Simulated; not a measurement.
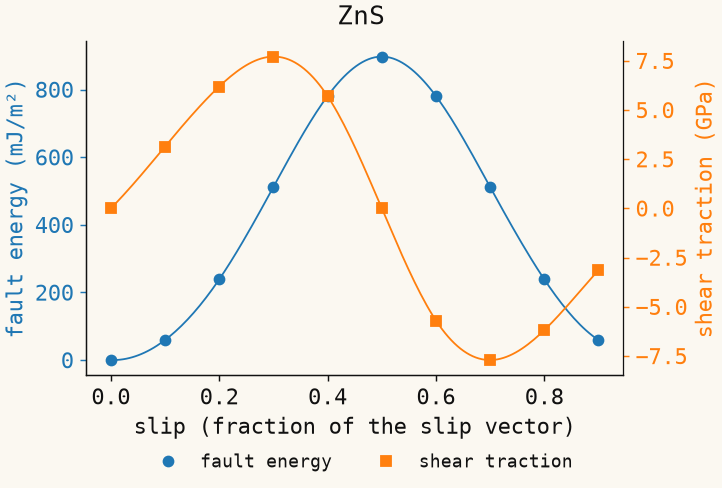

The figure shows the fault energy and shear traction against slip for ZnS, space group P6_3mc (No. 186).

Structure:
```
CELL_PARAMETERS angstrom
-3.81100 0.00000 0.00000
-1.90550 -3.30042 0.00000
0.00000 0.00000 12.46800
ATOMIC_POSITIONS crystal
Zn 0.33333 0.33333 0.65375
Zn 0.33333 0.33333 0.15375
Zn 0.66667 0.66667 0.90375
Zn 0.66667 0.66667 0.40375
S 0.33333 0.33333 0.84625
S 0.33333 0.33333 0.34625
S 0.66667 0.66667 0.09625
S 0.66667 0.66667 0.59625
```

Method: rigid slide of a crystal across a plane by tilting cell vector c, one fault a cell, unrelaxed, by plane-wave density functional theory with PAW datasets, free energies less that of the undisturbed cell; scalar-relativistic. Level: PBE, no spin polarisation.

- wave cutoff: 420 eV
- k mesh: 8×8×3
- occupations: Gaussian
- smearing width: 0.05 eV
- k shift: (0, 0, 0) (mesh steps)
- start: as given
- height of the cut: 0 (fraction of cell vector c)
- slip vector: (1, 0) (multiples of cell vectors a and b)

The points at slip 0.6, 0.7, 0.8 and 0.9 follow from computed ones by symmetry.

### How high is the barrier to slip, and is there a metastable fault?

The highest fault energy among the points, a lower bound to the barrier to rigid slip along this vector, is 897 mJ/m² at slip 0.5; no local minimum, hence no metastable fault, shows among the points.

### How does the shear traction vary with slip?

It goes from 0.00 GPa at slip 0.0 to −3.14 GPa at 0.9, not monotonically, with a high of 7.71 GPa at 0.3 and a low of −7.71 GPa at 0.7.

### What does the calculation give for the spacing at cut?

2.4 Å.

Limits of the calculation: odd k mesh can miss points on the zone edge; reference crystal is not relaxed.

Time and hardware: 6 of the runs behind this (PBE single point; inputs of 8 atoms) took 10 to 23 s of wall time each (median 22 s), on 2 threads of Arm Neoverse V1 or Intel Xeon Platinum 8488C (Sapphire Rapids). Launch command: `dft run input.yaml --threads 2 --pin off --max-ram 5120MiB --backend cpu --events-out ev --progress --plain --runs-dir out`. The hosts were shared with other jobs. The program was a development build.
